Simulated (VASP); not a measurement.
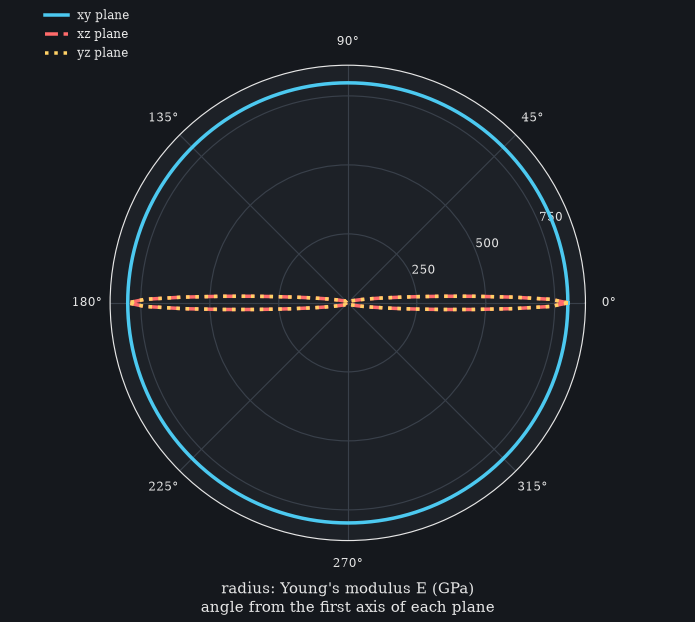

The figure shows the Young's modulus as a function of direction in the xy, xz and yz planes.

Calculation (VASP 6.6.1): plane-wave DFT, no spin polarisation; elastic constants in Voigt order on the axes of the given cell. Level: PBEsol.

For which of these solids was it computed?
A. CdTe, F-43m (No. 216), 34.3 Å³/atom
B. TiAs, P6_3/mmc (No. 194), 17.1 Å³/atom
C. BN, P6_3/mmc (No. 194), 9.4 Å³/atom

C, BN: E along x, y, z: 797, 797, 11.9 GPa. The others give: CdTe, E along x, y, z: 24.3, 24.3, 24.3 GPa; TiAs, E along x, y, z: 130, 130, 136 GPa.

Run times: 3 timed runs behind this (PBEsol elastic-constant; inputs of 2 to 4 atoms) took 4.7 to 10 min of wall time each, on one MPI rank of various AMD EPYC and Intel Xeon processors. The hosts were shared with other jobs.
